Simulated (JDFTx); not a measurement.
**Geometry relaxation of CoCl$_{2}$ (part 2 of 3)**

The same run, continued: CoCl$_{2}$ (3 atoms in the cell); Kohn-Sham DFT of a periodic cell, PBEsol, PseudoDojo-SR-PBEsol-0.4.1-standard (JDFTx 1.7.0 (patched build)); cutoff 1306.15 eV, 4×4×4 k-mesh, fermi-dirac of 0.05 eV, collinear spins. The structure derives from an entry of the Crystallography Open Database. The run did not end well. The settings are looser than a standard set-up, so the numbers are not reference values.

Geometry of the input (Å; fractional positions):
```
1.7765  1.0257  5.7863
-1.7765  1.0257  5.7863
0.0000  -2.0513  5.7863
Co 0.0000  0.0000  0.0000
Cl 0.4109  0.4109  0.4109
Cl 0.5891  0.5891  0.5891
```

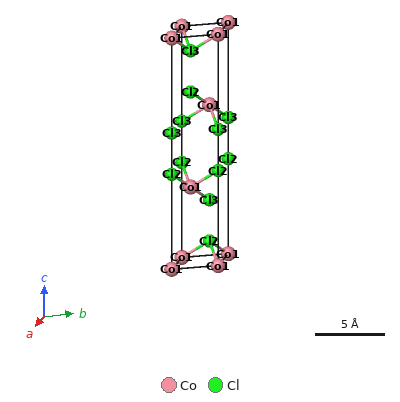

Fig. 1: The starting structure (ball-and-stick view of the cell 3 times as large as that of the calculation, set on its symmetry axes, seen slightly off an axis; atoms are numbered from 1 in the order of the input).

## The program's output, continued
```
-------- Electronic minimization -----------
Will mix electronic density at each iteration.
	FillingsUpdate:  mu: +0.201961860  nElectrons: 31.000000  magneticMoment: [ Abs: 3.00764  Tot: +2.98289 ]
	FillingsUpdate:  mu: +0.179317901  nElectrons: 31.000000  magneticMoment: [ Abs: 3.02498  Tot: +2.99998 ]
SCF: Cycle:  0   F: -172.481031045214763   dF: +2.379e-02   |Residual|: 1.048e-01   |deigs|: 1.061e-03
	FillingsUpdate:  mu: +0.211567396  nElectrons: 31.000000  magneticMoment: [ Abs: 2.98038  Tot: +2.97238 ]
SCF: Cycle:  1   F: -172.512316017104638   dF: -3.128e-02   |Residual|: 9.534e-02   |deigs|: 2.314e-02
	FillingsUpdate:  mu: +0.200140306  nElectrons: 31.000000  magneticMoment: [ Abs: 2.99964  Tot: +2.98060 ]
SCF: Cycle:  2   F: -172.517887339795209   dF: -5.571e-03   |Residual|: 2.665e-02   |deigs|: 9.678e-03
	FillingsUpdate:  mu: +0.200785260  nElectrons: 31.000000  magneticMoment: [ Abs: 3.03133  Tot: +2.99386 ]
SCF: Cycle:  3   F: -172.519462396408841   dF: -1.575e-03   |Residual|: 1.862e-02   |deigs|: 1.842e-03
	FillingsUpdate:  mu: +0.202729443  nElectrons: 31.000000  magneticMoment: [ Abs: 3.02499  Tot: +2.99587 ]
SCF: Cycle:  4   F: -172.519645396906753   dF: -1.830e-04   |Residual|: 1.389e-02   |deigs|: 1.618e-03
	FillingsUpdate:  mu: +0.202979027  nElectrons: 31.000000  magneticMoment: [ Abs: 3.02670  Tot: +2.99769 ]
SCF: Cycle:  5   F: -172.519683315387681   dF: -3.792e-05   |Residual|: 7.702e-03   |deigs|: 4.842e-04
	FillingsUpdate:  mu: +0.203497569  nElectrons: 31.000000  magneticMoment: [ Abs: 3.02637  Tot: +2.99937 ]
SCF: Cycle:  6   F: -172.519725148801172   dF: -4.183e-05   |Residual|: 3.162e-03   |deigs|: 4.869e-04
	FillingsUpdate:  mu: +0.204556252  nElectrons: 31.000000  magneticMoment: [ Abs: 3.02248  Tot: +2.99998 ]
SCF: Cycle:  7   F: -172.519735719780044   dF: -1.057e-05   |Residual|: 2.513e-03   |deigs|: 8.349e-04
	FillingsUpdate:  mu: +0.204527621  nElectrons: 31.000000  magneticMoment: [ Abs: 3.02357  Tot: +3.00009 ]
SCF: Cycle:  8   F: -172.519738996704092   dF: -3.277e-06   |Residual|: 1.791e-03   |deigs|: 1.420e-04
	FillingsUpdate:  mu: +0.204429904  nElectrons: 31.000000  magneticMoment: [ Abs: 3.02389  Tot: +2.99997 ]
SCF: Cycle:  9   F: -172.519739958835430   dF: -9.621e-07   |Residual|: 7.330e-04   |deigs|: 1.560e-04
	FillingsUpdate:  mu: +0.204617343  nElectrons: 31.000000  magneticMoment: [ Abs: 3.02365  Tot: +2.99995 ]
SCF: Cycle: 10   F: -172.519740732512076   dF: -7.737e-07   |Residual|: 8.582e-04   |deigs|: 1.583e-04
	FillingsUpdate:  mu: +0.204652566  nElectrons: 31.000000  magneticMoment: [ Abs: 3.02357  Tot: +3.00000 ]
SCF: Cycle: 11   F: -172.519740858773844   dF: -1.263e-07   |Residual|: 6.373e-04   |deigs|: 3.930e-05
	FillingsUpdate:  mu: +0.204657093  nElectrons: 31.000000  magneticMoment: [ Abs: 3.02349  Tot: +2.99999 ]
SCF: Cycle: 12   F: -172.519740921211081   dF: -6.244e-08   |Residual|: 2.728e-04   |deigs|: 2.048e-05
	FillingsUpdate:  mu: +0.204676940  nElectrons: 31.000000  magneticMoment: [ Abs: 3.02348  Tot: +2.99995 ]
SCF: Cycle: 13   F: -172.519740951429071   dF: -3.022e-08   |Residual|: 7.513e-05   |deigs|: 3.124e-05
	FillingsUpdate:  mu: +0.204672189  nElectrons: 31.000000  magneticMoment: [ Abs: 3.02353  Tot: +2.99995 ]
SCF: Cycle: 14   F: -172.519740963946930   dF: -1.252e-08   |Residual|: 2.106e-05   |deigs|: 9.008e-06
	FillingsUpdate:  mu: +0.204674429  nElectrons: 31.000000  magneticMoment: [ Abs: 3.02354  Tot: +2.99996 ]
SCF: Cycle: 15   F: -172.519740966924900   dF: -2.978e-09   |Residual|: 1.296e-05   |deigs|: 3.131e-06
	FillingsUpdate:  mu: +0.204676343  nElectrons: 31.000000  magneticMoment: [ Abs: 3.02354  Tot: +2.99996 ]
SCF: Cycle: 16   F: -172.519740968126342   dF: -1.201e-09   |Residual|: 9.024e-06   |deigs|: 2.731e-06
	FillingsUpdate:  mu: +0.204676689  nElectrons: 31.000000  magneticMoment: [ Abs: 3.02354  Tot: +2.99996 ]
SCF: Cycle: 17   F: -172.519740968640150   dF: -5.138e-10   |Residual|: 5.362e-06   |deigs|: 2.423e-06
	FillingsUpdate:  mu: +0.204676357  nElectrons: 31.000000  magneticMoment: [ Abs: 3.02355  Tot: +2.99996 ]
SCF: Cycle: 18   F: -172.519740968854222   dF: -2.141e-10   |Residual|: 3.045e-06   |deigs|: 8.574e-07
SCF: Converged (|Delta E|<1.000000e-09 for 2 iters).

Setting wave functions to eigenvectors of Hamiltonian
# Lattice vectors:
R =
[      3.34341     -3.34341            0  ]
[      1.93032      1.93032     -3.86063  ]
[      10.9303      10.9303      10.9303  ]
unit cell volume = 423.254

# Strain tensor in Cartesian coordinates:
[   -0.0040789            0            0  ]
[            0   -0.0040789            0  ]
[            0            0 -0.000391663  ]

# Stress tensor in Cartesian coordinates [Eh/a0^3]:
[  0.000142965            0            0  ]
[            0  0.000142965            0  ]
[            0            0 -1.83256e-05  ]

# Ionic positions in cartesian coordinates:
ion Co   0.000000000000000  -0.000000000000000   0.000000000033320 1
ion Cl  -0.000000000000000  -0.000000000000000  13.424656521455971 1
ion Cl  -0.000000000000000   0.000000000000000  19.366251260257052 1

# Forces in Cartesian coordinates:
force Co  -0.000000000000000   0.000000000000000  -0.000000000000000 1
force Cl  -0.000000000000004  -0.000000000000002  -0.010910659617072 1
force Cl   0.000000000000000   0.000000000000000   0.010910659617074 1

# Energy components:
   Eewald =      -82.1113142820691735
       EH =       77.8314738744106336
     Eloc =     -209.0642239533756594
      Enl =      -14.7721974150384394
      Exc =      -36.6785847993063143
 Exc_core =       13.0795505807235539
       KE =       79.1972033801710893
-------------------------------------
     Etot =     -172.5180926144843454
       TS =        0.0016483543698879
-------------------------------------
        F =     -172.5197409688542223

LatticeMinimize: Iter:   1  F: -172.519740968854222  |grad|_K:  1.919e-02  alpha:  3.000e+00  linmin: -2.586e-01

#--- Lowdin population analysis ---
# oxidation-state Co +0.949
# magnetic-moments Co +2.480
# oxidation-state Cl -0.384 -0.384
# magnetic-moments Cl +0.266 +0.266

-------- Electronic minimization -----------
Will mix electronic density at each iteration.
	FillingsUpdate:  mu: +0.204676357  nElectrons: 31.000000  magneticMoment: [ Abs: 2.97341  Tot: +2.95021 ]
	FillingsUpdate:  mu: +0.159075660  nElectrons: 31.000000  magneticMoment: [ Abs: 3.02398  Tot: +2.99996 ]
SCF: Cycle:  0   F: -172.059791381506528   dF: +3.538e-01   |Residual|: 4.777e-01   |deigs|: 7.866e-03
	FillingsUpdate:  mu: +0.270226016  nElectrons: 31.000000  magneticMoment: [ Abs: 2.37961  Tot: +2.30003 ]
SCF: Cycle:  1   F: -172.317601844023756   dF: -2.578e-01   |Residual|: 5.452e-01   |deigs|: 9.966e-02
	FillingsUpdate:  mu: +0.209478287  nElectrons: 31.000000  magneticMoment: [ Abs: 2.47505  Tot: +2.47260 ]
[... 18 further cycles ...]
SCF: Cycle: 20   F: -172.521815554978247   dF: -3.655e-10   |Residual|: 3.624e-06   |deigs|: 1.325e-05
	FillingsUpdate:  mu: +0.212675945  nElectrons: 31.000000  magneticMoment: [ Abs: 3.02030  Tot: +2.99965 ]
SCF: Cycle: 21   F: -172.521815555265107   dF: -2.869e-10   |Residual|: 6.348e-06   |deigs|: 1.908e-05
SCF: Converged (|Delta E|<1.000000e-09 for 2 iters).

Setting wave functions to eigenvectors of Hamiltonian
# Lattice vectors:
R =
[      3.30717     -3.30717            0  ]
[      1.90939      1.90939     -3.81879  ]
[      10.9859      10.9859      10.9859  ]
unit cell volume = 416.235

# Strain tensor in Cartesian coordinates:
[   -0.0148738            0            0  ]
[            0   -0.0148738            0  ]
[            0            0    0.0046938  ]

# Stress tensor in Cartesian coordinates [Eh/a0^3]:
[  5.41072e-05            0            0  ]
[            0  5.41072e-05            0  ]
[            0            0 -8.56754e-05  ]

# Ionic positions in cartesian coordinates:
ion Co   0.000000000000000   0.000000000000000   0.000000000033490 1
ion Cl   0.000000000000000   0.000000000000000  13.407231628539217 1
ion Cl  -0.000000000000000  -0.000000000000000  19.550498447515551 1

# Forces in Cartesian coordinates:
force Co   0.000000000000000  -0.000000000000000  -0.000000000000000 1
force Cl  -0.000000000000000   0.000000000000003  -0.001279951589866 1
force Cl  -0.000000000000004   0.000000000000002   0.001279951589864 1

# Energy components:
   Eewald =      -80.5761289190760834
       EH =       79.5580145960295226
     Eloc =     -212.3662587400828556
      Enl =      -14.7574245664977894
      Exc =      -36.7055080381236465
 Exc_core =       13.0795503750791262
       KE =       79.2476567239689871
-------------------------------------
     Etot =     -172.5200985687027355
       TS =        0.0017169865623629
-------------------------------------
        F =     -172.5218155552651069

LatticeMinimize: Iter:   2  F: -172.521815555265107  |grad|_K:  6.603e-03  alpha:  1.000e+00  linmin: -1.525e-01

#--- Lowdin population analysis ---
# oxidation-state Co +0.934
# magnetic-moments Co +2.454
# oxidation-state Cl -0.373 -0.373
# magnetic-moments Cl +0.278 +0.278

-------- Electronic minimization -----------
Will mix electronic density at each iteration.
	FillingsUpdate:  mu: +0.212675945  nElectrons: 31.000000  magneticMoment: [ Abs: 3.01692  Tot: +2.99628 ]
	FillingsUpdate:  mu: +0.213322072  nElectrons: 31.000000  magneticMoment: [ Abs: 3.02028  Tot: +2.99965 ]
SCF: Cycle:  0   F: -172.522212037358230   dF: -6.052e-05   |Residual|: 2.584e-03   |deigs|: 7.300e-05
	FillingsUpdate:  mu: +0.213002951  nElectrons: 31.000000  magneticMoment: [ Abs: 3.02068  Tot: +2.99961 ]
SCF: Cycle:  1   F: -172.522218348723698   dF: -6.311e-06   |Residual|: 1.711e-03   |deigs|: 2.771e-04
	FillingsUpdate:  mu: +0.213177628  nElectrons: 31.000000  magneticMoment: [ Abs: 3.02042  Tot: +2.99958 ]
[... 9 further cycles ...]
SCF: Cycle: 11   F: -172.522222638384136   dF: -6.853e-10   |Residual|: 7.699e-06   |deigs|: 5.329e-06
	FillingsUpdate:  mu: +0.213313959  nElectrons: 31.000000  magneticMoment: [ Abs: 3.02075  Tot: +2.99957 ]
SCF: Cycle: 12   F: -172.522222638666591   dF: -2.825e-10   |Residual|: 3.530e-06   |deigs|: 1.256e-05
SCF: Converged (|Delta E|<1.000000e-09 for 2 iters).

Setting wave functions to eigenvectors of Hamiltonian
# Lattice vectors:
R =
[      3.29413     -3.29413            0  ]
[      1.90187      1.90187     -3.80373  ]
[      11.0606      11.0606      11.0606  ]
unit cell volume = 415.768

# Strain tensor in Cartesian coordinates:
[   -0.0187572            0            0  ]
[            0   -0.0187572            0  ]
[            0            0    0.0115267  ]

# Stress tensor in Cartesian coordinates [Eh/a0^3]:
[  3.83824e-05            0            0  ]
[            0  3.83824e-05            0  ]
[            0            0 -8.43927e-05  ]

# Ionic positions in cartesian coordinates:
ion Co   0.000000000000000  -0.000000000000000   0.000000000033718 1
ion Cl   0.000000000000000   0.000000000000000  13.489158334708328 1
ion Cl   0.000000000000000   0.000000000000000  19.692716388322175 1

# Forces in Cartesian coordinates:
force Co  -0.000000000000000   0.000000000000000   0.000000000000000 1
force Cl   0.000000000000000   0.000000000000000  -0.000403814006583 1
force Cl   0.000000000000002  -0.000000000000001   0.000403814006583 1

# Energy components:
   Eewald =      -80.0242807146462525
       EH =       80.1169891057236185
     Eloc =     -213.4816562793317019
      Enl =      -14.7555290026876555
      Exc =      -36.7088056439151842
 Exc_core =       13.0795502468900722
       KE =       79.2532281348593983
-------------------------------------
     Etot =     -172.5205041531076802
       TS =        0.0017184855589070
-------------------------------------
        F =     -172.5222226386665909

LatticeMinimize: Iter:   3  F: -172.522222638666591  |grad|_K:  5.570e-03  alpha:  1.000e+00  linmin: -5.679e-01

#--- Lowdin population analysis ---
# oxidation-state Co +0.932
# magnetic-moments Co +2.452
# oxidation-state Cl -0.372 -0.372
# magnetic-moments Cl +0.280 +0.280

-------- Electronic minimization -----------
Will mix electronic density at each iteration.
	FillingsUpdate:  mu: +0.213313959  nElectrons: 31.000000  magneticMoment: [ Abs: 3.02886  Tot: +3.00762 ]
	FillingsUpdate:  mu: +0.211168809  nElectrons: 31.000000  magneticMoment: [ Abs: 3.02107  Tot: +2.99957 ]
SCF: Cycle:  0   F: -172.522790546282408   dF: -1.976e-04   |Residual|: 4.986e-03   |deigs|: 1.527e-04
	FillingsUpdate:  mu: +0.211996320  nElectrons: 31.000000  magneticMoment: [ Abs: 3.02217  Tot: +2.99953 ]
SCF: Cycle:  1   F: -172.522856409375663   dF: -6.586e-05   |Residual|: 3.089e-03   |deigs|: 5.368e-04
	FillingsUpdate:  mu: +0.211829328  nElectrons: 31.000000  magneticMoment: [ Abs: 3.02302  Tot: +2.99956 ]
[... 10 further cycles ...]
SCF: Cycle: 12   F: -172.522872872207785   dF: -9.974e-10   |Residual|: 5.777e-06   |deigs|: 2.329e-06
	FillingsUpdate:  mu: +0.212265260  nElectrons: 31.000000  magneticMoment: [ Abs: 3.02295  Tot: +2.99963 ]
SCF: Cycle: 13   F: -172.522872872582411   dF: -3.746e-10   |Residual|: 3.313e-06   |deigs|: 8.214e-07
SCF: Converged (|Delta E|<1.000000e-09 for 2 iters).

Setting wave functions to eigenvectors of Hamiltonian
# Lattice vectors:
R =
[      3.27296     -3.27296            0  ]
[      1.88965      1.88965     -3.77929  ]
[      11.2342      11.2342      11.2342  ]
unit cell volume = 416.884

# Strain tensor in Cartesian coordinates:
[    -0.025062            0            0  ]
[            0    -0.025062            0  ]
[            0            0    0.0274024  ]

# Stress tensor in Cartesian coordinates [Eh/a0^3]:
[  2.71632e-05            0            0  ]
[            0  2.71632e-05            0  ]
[            0            0 -6.10763e-05  ]

# Ionic positions in cartesian coordinates:
ion Co  -0.000000000000000   0.000000000000000   0.000000000034247 1
ion Cl   0.000000000000000  -0.000000000000000  13.697778226953941 1
ion Cl   0.000000000000000  -0.000000000000000  20.004879832279222 1

# Forces in Cartesian coordinates:
force Co   0.000000000000000   0.000000000000000   0.000000000000000 1
force Cl   0.000000000000004  -0.000000000000000  -0.000829163021994 1
force Cl  -0.000000000000002  -0.000000000000004   0.000829163021995 1

# Energy components:
   Eewald =      -79.0018914551440616
       EH =       81.0932363749063541
     Eloc =     -215.4799585644728950
      Enl =      -14.7549778708549333
      Exc =      -36.7091071397522981
 Exc_core =       13.0795502113679571
       KE =       79.2519839123335430
-------------------------------------
     Etot =     -172.5211645316163640
       TS =        0.0017083409660366
-------------------------------------
        F =     -172.5228728725824112

LatticeMinimize: Iter:   4  F: -172.522872872582411  |grad|_K:  4.163e-03  alpha:  1.000e+00  linmin: -9.806e-01

#--- Lowdin population analysis ---
# oxidation-state Co +0.933
# magnetic-moments Co +2.453
# oxidation-state Cl -0.371 -0.371
# magnetic-moments Cl +0.280 +0.280

-------- Electronic minimization -----------
Will mix electronic density at each iteration.
	FillingsUpdate:  mu: +0.212265260  nElectrons: 31.000000  magneticMoment: [ Abs: 3.06966  Tot: +3.04597 ]
	FillingsUpdate:  mu: +0.201871674  nElectrons: 31.000000  magneticMoment: [ Abs: 3.02354  Tot: +2.99963 ]
SCF: Cycle:  0   F: -172.522878907655439   dF: -6.344e-04   |Residual|: 1.238e-02   |deigs|: 6.978e-04
	FillingsUpdate:  mu: +0.205685309  nElectrons: 31.000000  magneticMoment: [ Abs: 3.02503  Tot: +2.99950 ]
SCF: Cycle:  1   F: -172.523442986329769   dF: -5.641e-04   |Residual|: 1.065e-02   |deigs|: 2.595e-03
	FillingsUpdate:  mu: +0.204598854  nElectrons: 31.000000  magneticMoment: [ Abs: 3.02834  Tot: +2.99960 ]
[... 12 further cycles ...]
SCF: Cycle: 14   F: -172.523537413093521   dF: -5.392e-10   |Residual|: 6.562e-06   |deigs|: 9.792e-06
	FillingsUpdate:  mu: +0.205532097  nElectrons: 31.000000  magneticMoment: [ Abs: 3.02849  Tot: +2.99982 ]
SCF: Cycle: 15   F: -172.523537413301881   dF: -2.084e-10   |Residual|: 3.464e-06   |deigs|: 6.492e-06
SCF: Converged (|Delta E|<1.000000e-09 for 2 iters).
```

Run time: the PBEsol cell relaxation behind this (3 atoms in its input) was stopped at its time limit after 59 min of wall time on 2 threads of Intel Xeon Platinum 8259CL (Skylake/Cascade Lake). Launch command: `jdftx -c 2 -i CoCl2.in -o CoCl2.out`. The host was shared, so the time is rough.
